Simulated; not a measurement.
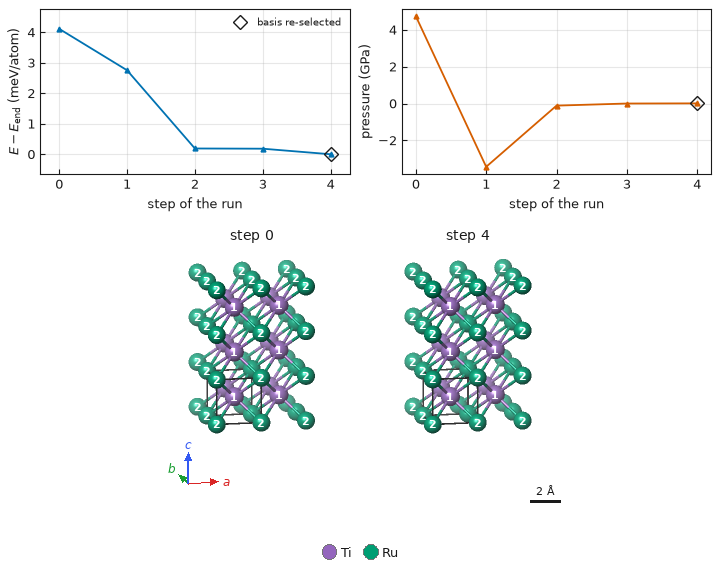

First and last geometry of a relaxation of solid TiRu (set up in Pm-3m), with the history of the run. A ball-and-stick model of the cell of the calculation, repeated 2 × 2 × 3 with one cell outlined, seen slightly off an axis.

Case: relaxed under r2SCAN.

Level of theory: DFT r2SCAN, scalar-relativistic, plane waves, PAW.

Input
```yaml
crystal:
  lattice:
    - [3.0461526273, 0.0, 0.0]
    - [0.0, 3.0461526273, 0.0]
    - [0.0, 0.0, 3.0461526273]
  atoms:
    - { symbol: Ti, position: [0.5, 0.5, 0.5] }
    - { symbol: Ru, position: [0.0, 0.0, 0.0] }
basis:
  ecutwfc: 500
kpoints:
  mp_grid: { grid: [14, 14, 14] }
hamiltonian:
  xc: r2scan
scf:
  occupations: { method: fermi_dirac, width: 0.15 }
output:
  forces: true
  stress: true
  eigenvalues: true
relax:
  adjacent_minimum: "off"
  f_tol: 0.001
  max_steps: 60
  cell: { stress_tol: 0.01 }
```

**Read the history and describe the run.**

It converged. No atom moves by more than 0.005 Å relative to the cell. The drawn cell changes as follows: a = b = c 3.046 → 3.066 Å (+0.7 %); the volume changes by +2.0 %. Among the contacts that change: Ti1–Ti1 3.046 → 3.066 Å, Ti1–Ru2 2.638 → 2.656 Å. The space group stays Pm-3m (No. 221). After 3 accepted moves (4 points after the start) the energy has fallen by 4.1 meV per atom. All forces vanish by symmetry, so only the cell relaxes. Pressure: 4.73 GPa at the start and 0.01 GPa at the end. At 1 point the geometry stayed and the basis and grid were re-selected for the new cell (energy shift of 0.2 meV per atom at most each time).

Run time: the r2SCAN cell relaxation behind this (2 atoms in its input) took 67 s (wall time) on one thread (processor not recorded). The program was a development build.
